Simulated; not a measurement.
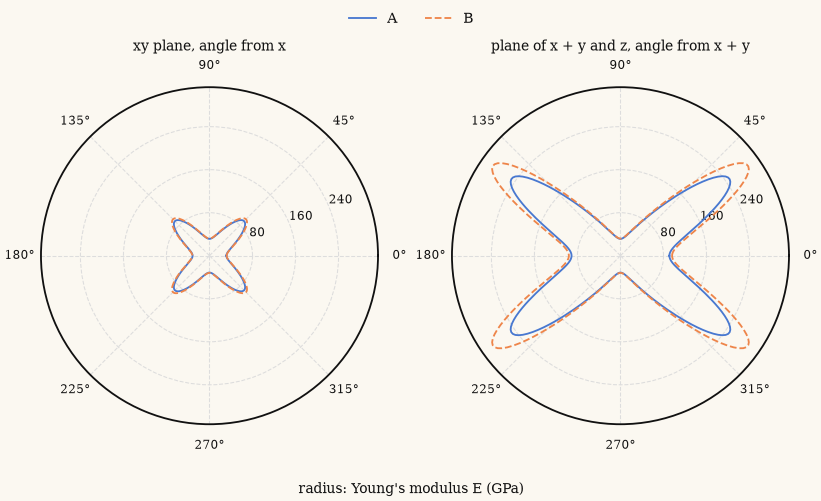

The figure compares two calculations of the directional Young's modulus. The first is for InRh, space group Pm-3m (No. 221).

Cell as given: a = 3.173 Å, b = 3.173 Å, c = 3.173 Å, α = 90.00°, β = 90.00°, γ = 90.00°; 2 atoms.

Method: elastic stress-strain coefficients at zero temperature from small strains of the given cell, Voigt order xx yy zz yz xz xy, Cartesian axes of the cell vectors; plane waves with PAW datasets, Γ-centred k mesh. Level: PBEsol, no spin polarisation.

```
         setting        value
     wave cutoff       420 eV
          k mesh     14×14×14
     occupations  Fermi–Dirac
  smearing width      0.15 eV
            ions      relaxed
strain amplitude        0.005
```

In the second, the cell is compressed by 3.4 % in volume, to 15.43 Å³/atom.

Which of A and B is the second calculation, and what did the change do?

Answer. B. The bulk modulus rises from 188.5 to 222.5 GPa (+18 %), the shear modulus rises from 42.6 to 47.9 GPa (+12 %), the least Young's modulus over all directions hardly changes (31.4 and 31.9 GPa) and the largest rises from 248.0 to 290.1 GPa (+17 %). The shift of the bulk modulus amounts to a pressure derivative K′ = −d ln K/d ln V of 4.86.

For both, limits of the calculation: metal sensitive to the k mesh.

Cost: of two timed runs behind this (PBEsol elastic-constant; inputs of 2 atoms), the shorter took 97 s of wall time and the longer 99 s, on one thread of Arm Neoverse V1. Launch command: `dft run input.yaml --threads 1 --pin off --max-ram 3072MiB --backend cpu --events-out ev --progress --plain --runs-dir out`. The hosts were shared with other jobs. The program was a development build.
